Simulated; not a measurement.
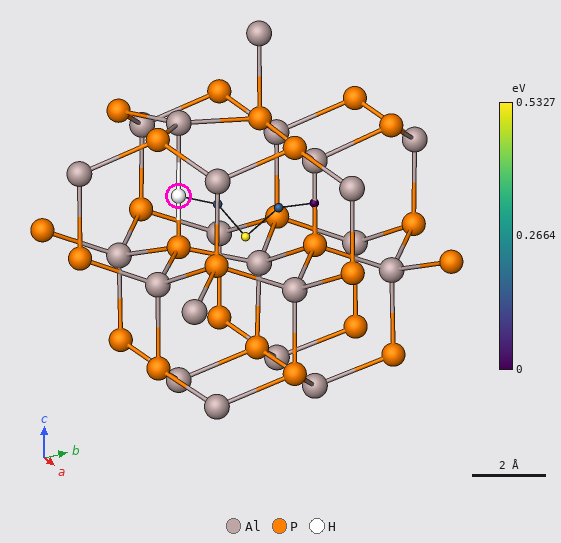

A nudged-elastic-band calculation for a defect cell of composition Al16P16H (cell charge +1) (33 atoms in the cell). Images are numbered from 0 (start) to 4 (end). The start is drawn whole; smaller spheres mark the moving atoms (H) in the later images, joined by lines and coloured by the energy of the image relative to the start. The picture is a ball-and-stick view of the atoms within 6.1 Å of the middle of the path, seen slightly off an axis. The moving atom is ringed, with any periodic copies. Bonds to atoms that aren't drawn are left out.

Computed with DFT PBEsol, scalar-relativistic, plane waves, PAW. Set-up: plane-wave cutoff 420 eV; k-point mesh 2 × 2 × 2; Gaussian smearing 0.02 eV; 3 movable images; climbing image.

### Describe the path and its energy.

The H atom travels furthest, 3.84 Å from end to end, along [1 1 0], on a path that bends up to 1.02 Å away from the straight line. At the highest image its nearest neighbour (P) is 1.81 Å away, against 1.44 Å at the start, and the surrounding atoms stand up to 0.30 Å off the mean of their end positions. Breaking: H–P (1.44 → 4.01 Å). Forming: H–P (4.03 → 1.44 Å). The barrier is about 0.53 eV in both directions, with image 2 at the top; the ends have the same energy. The band is converged.

Limits of the set-up: the periodic images lie only 7.7 Å apart, so the values are limited by the cell's size; the cell is charged, on a uniform background, and energies carry no finite-size correction.

Cost: a run of the PBEsol path search behind this (33 atoms in its input) needed 5.5 min (wall time) on 4 threads of Arm Neoverse V1, with a peak memory of 2.9 GiB. The command was `dft run input.yaml --threads 4 --pin off --max-ram 8192MiB --backend cpu --events-out ev --progress --plain --runs-dir out`. The host was shared, and the program was a development build.
